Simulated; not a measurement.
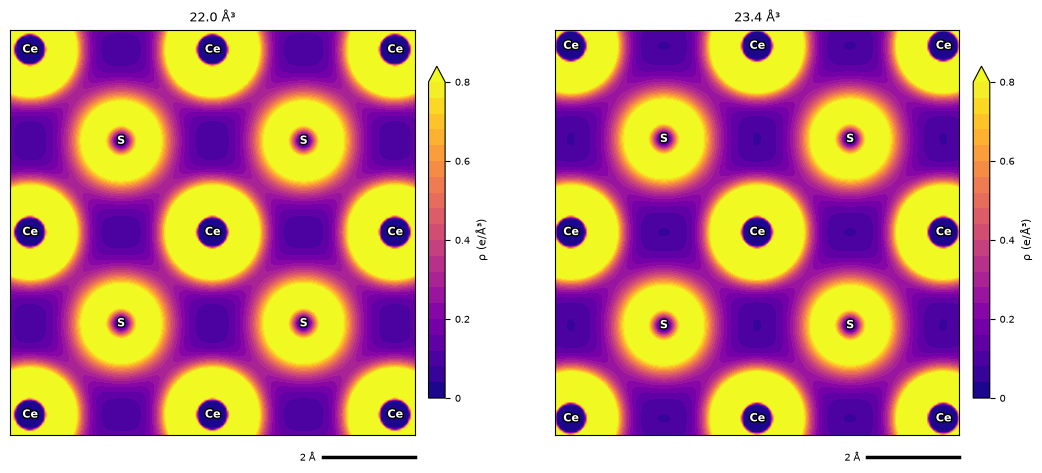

CeS. The valence charge density (pseudo) of cells scaled evenly to different volumes (given per atom above each panel), on the (110) plane of each (indices in the axes of the cell below), at one length scale and on one colour scale.

A structure from a database of computed crystals, not necessarily the ambient phase; computed without spin polarisation; no Hubbard U on the f states and no spin–orbit coupling.

The calculation used DFT, PBE, PAW with the program's default frozen-core files, scalar-relativistic.

The largest cell:

```cif
data_structure
_symmetry_space_group_name_H-M 'P 1'
_symmetry_Int_Tables_number 1
_cell_length_a 4.0453
_cell_length_b 4.0453
_cell_length_c 4.0453
_cell_angle_alpha 60.000
_cell_angle_beta 60.000
_cell_angle_gamma 60.000
_cell_volume 46.81
loop_
_atom_site_label
_atom_site_type_symbol
_atom_site_fract_x
_atom_site_fract_y
_atom_site_fract_z
_atom_site_occupancy
Ce1 Ce 0.00000 0.00000 0.00000 1
S1 S 0.50000 0.50000 0.50000 1
```

| volume (Å³/atom) | Ce–S contact in the plane (Å) | ρ at its midpoint (e/Å³) | pressure (GPa) | 
| --- | --- | --- | --- |
| 22.03 | 2.803 | 0.296 | 4.1 | 
| 22.95 | 2.842 | ? | ? | 
| 23.40 | 2.860 | 0.266 | −1.5 | 

### What values belong in the row with question marks?

Over the known rows ln ρ falls by 1.87 per Å of Ce–S distance (the line through the two), which gives 0.275 e/Å³ at 2.842 Å; the calculation gives 0.276 e/Å³. For the pressure, a straight line in volume between the neighbouring rows gives 0.3 GPa; the calculation gives 0.2.

Run times: 3 timed runs behind this (inputs of 2 atoms) needed 3.7 to 12 s of wall time each, on one thread (processor not recorded). Launch command: `dft run input.yaml --threads 1 --pin off --max-ram 3072MiB --backend cpu --events-out ev --progress --plain --runs-dir out`. The program was a development build.
